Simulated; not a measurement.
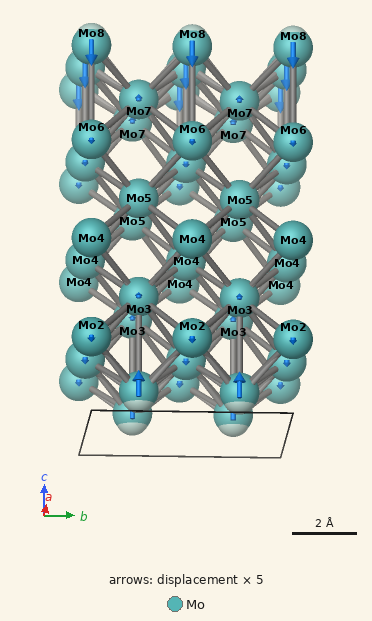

This is a relaxation of a slab of composition Mo (cut from the Im-3m phase). The starting structure is drawn faded, the final one solid; blue arrows show the displacements, magnified 5 times.

Style: ball-and-stick. Shown: the 2 × 2 repeat of the cell, outlined in the plane, without the vacuum, from a free direction.

Case: (1 0 0) slab, atoms relaxed. The slab is the (1 0 0) face of Mo.

The calculation used DFT PBE, scalar-relativistic, plane waves, PAW.

The input:
```yaml
crystal:
  lattice:
    - [3.1604388711, 0.0, 0.0]
    - [0.0, 3.1604388711, 0.0]
    - [0.0, 0.0, 26.0615360489]
  atoms:
    - { symbol: Mo, position: [0.5, 0.5, 0.2877804281] }
    - { symbol: Mo, position: [0.0, 0.0, 0.3484145915] }
    - { symbol: Mo, position: [0.5, 0.5, 0.4090487549] }
    - { symbol: Mo, position: [0.0, 0.0, 0.4696829183] }
    - { symbol: Mo, position: [0.5, 0.5, 0.5303170817] }
    - { symbol: Mo, position: [0.0, 0.0, 0.5909512451] }
    - { symbol: Mo, position: [0.5, 0.5, 0.6515854085] }
    - { symbol: Mo, position: [0.0, 0.0, 0.7122195719] }
basis:
  ecutwfc: 420
kpoints:
  mp_grid: { grid: [11, 11, 1] }
hamiltonian:
  xc: pbe
scf:
  occupations: { method: gaussian, width: 0.1 }
output:
  forces: true
  eigenvalues: true
  write_density: true
  write_potential: true
  elf: true
  volumetric_format: npy
relax:
  adjacent_minimum: "off"
  f_tol: 0.02
  max_steps: 60
efield:
  axis: 3
  dipole_correction: true
  ramp_width: 0.04
```

Command:
```bash
dft run input.yaml --threads 1 --pin off --max-ram 2560MiB --backend cpu --events-out ev --progress --plain --runs-dir out
```

Question: Describe the change and its energy.

Answer: Over 5 accepted moves (6 points after the start) the energy falls by 0.394 eV per cell of the calculation. The largest force component goes from 1.6 to 0.0084 eV/Å. 1 step only repeated the SCF at the same geometry. The largest moves relative to the layer's centre, 0.17 Å, are those of Mo1 and Mo8. Mo1 goes along the normal (+c). The cell doesn't change. Some distances before and after: Mo1–Mo3 3.160 → 3.029 Å, Mo1–Mo2 2.737 → 2.619 Å, Mo2–Mo3 2.737 → 2.786 Å, Mo3–Mo4 2.737 → 2.698 Å. Among the angles between lasting bonds that change: Mo7–Mo8–Mo7 109.5° → 117.1°, Mo7–Mo8–Mo7 70.5° → 74.2°.

Run time: the PBE relaxation behind this (8 atoms in its input) took 5.4 min of wall time on one thread of Intel Xeon at 2.7 GHz, with a peak memory of 0.63 GiB. The host was shared with other jobs. The program was a development build.
